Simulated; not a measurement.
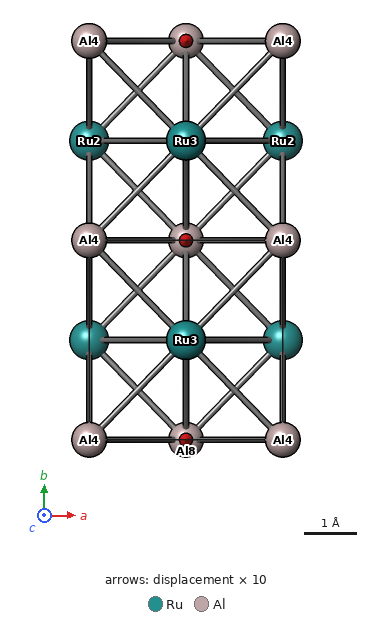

A relaxation of a crystal of Al$_{5}$Ru$_{3}$ (a generated structure, set up in Pmmm) (coarse preliminary run). The starting structure is drawn; red arrows show the displacements (the part carried along by the change of the cell is left out), magnified 10 times.

The picture is a ball-and-stick view of the cell of the calculation, repeated 1 × 2 × 1 with one cell outlined, seen along the c axis.

Case: Ti → Ru on all its sites, cell and atoms relaxed.

These are results of an electronic-structure code, DFT PBEsol, scalar-relativistic, plane waves, PAW, not measurements.

Input
```yaml
crystal:
  lattice:
    - [3.7835031488, 0.0, 0.0]
    - [0.0, 3.8968044719, 0.0]
    - [0.0, 0.0, 7.8411858643]
  atoms:
    - { symbol: Ru, position: [0.0, 0.5, 0.2646132915] }
    - { symbol: Ru, position: [0.0, 0.5, 0.7353867085] }
    - { symbol: Ru, position: [0.5, 0.5, 0.0] }
    - { symbol: Al, position: [0.0, 0.0, 0.0] }
    - { symbol: Al, position: [0.0, 0.0, 0.5] }
    - { symbol: Al, position: [0.5, 0.5, 0.5] }
    - { symbol: Al, position: [0.5, 0.0, 0.2417027394] }
    - { symbol: Al, position: [0.5, 0.0, 0.7582972606] }
basis:
  ecutwfc: 420
kpoints:
  mp_grid: { grid: [6, 6, 4] }
hamiltonian:
  xc: pbesol
scf:
  occupations: { method: gaussian, width: 0.1 }
output:
  forces: true
  stress: true
  eigenvalues: true
relax:
  adjacent_minimum: "off"
  f_tol: 0.05
  max_steps: 60
  cell: { stress_tol: 0.5 }
```

Launched with:
```bash
dft run input.yaml --threads 2 --pin off --max-ram 5120MiB --backend cpu --events-out ev --progress --plain --runs-dir out
```

Question: Atoms of which element are displaced furthest, and by how much?

Answer: Aluminium: up to 0.071 Å, against 0.002 Å for ruthenium.

Question: What happened in the run?

Answer: The energy falls by 212 meV per atom in 6 accepted moves (8 points after the start). The largest force component goes from 0.81 to 0.028 eV/Å. Pressure: −7.19 GPa at the start and 0.07 GPa at the end. The line search rejected the trial step at point 6 of the run, counted from 0. The SCF was repeated once at an unchanged geometry on a basis and grid sized afresh for the cell, which shifted the energy by 1.7 meV per atom at most. The largest moves relative to the cell, 0.071 Å, are those of Al7 and Al8. Al8 goes along +c. Largest moves by element: Al 0.071 Å, Ru 0.002 Å. Cell: a 3.784 → 4.167 Å (+10.1 %), b 3.897 → 3.104 Å (−20.3 %), c 7.841 → 8.392 Å (+7.0 %). Volume −6.1 %. Some distances before and after: Al5–Al7 2.771 → 3.058 Å, Ru1–Ru3 2.808 → 3.044 Å, Ru1–Al6 2.643 → 2.873 Å, Ru3–Al7 2.718 → 2.498 Å. The space group stays Pmmm (No. 47). The run took 68 s on 2 threads of Arm Neoverse V1, on a shared host, peak memory 0.49 GiB.
